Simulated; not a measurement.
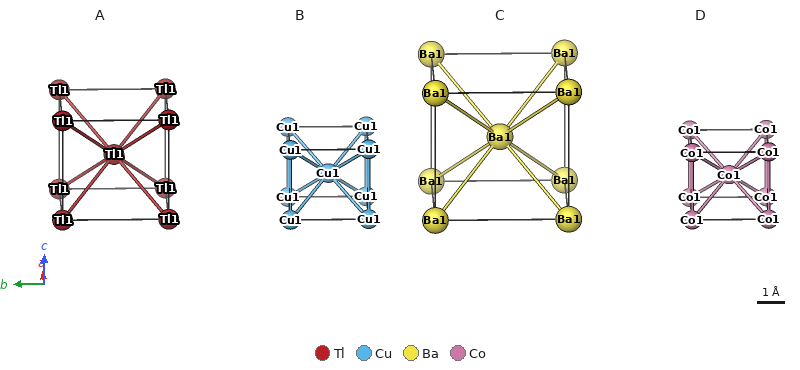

One structure type (space group I4/mmm for the parent) with different elements on its sites, each relaxed in cell and atoms to zero pressure (within 0.1 GPa). Style: ball-and-stick. Shown: the conventional cell (2 times the calculation's cell), from a free direction. Lengths and directions refer to the drawn axes.

Theory: DFT PBE, scalar-relativistic, plane waves, PAW. Settings: plane-wave cutoff 420 eV; occupations gaussian; smearing width 0.1 eV. The k-mesh is chosen for each cell (16×16×16, 20×20×20, 12×12×12, 22×22×22). Spin polarisation is switched on in some of the runs only.

Question: Give the formulas, and rank the crystals by volume per atom, smallest first.

Answer: D = Co (11.1 Å³), B = Cu (12.0 Å³), A = Tl (31.4 Å³), C = Ba (63.4 Å³).

Run times: 4 of the runs behind this (PBE cell relaxation) took 24 to 99 s of wall time each, on one thread of Arm Neoverse V2 (where recorded). Some hosts were shared with other jobs. The program was a development build.
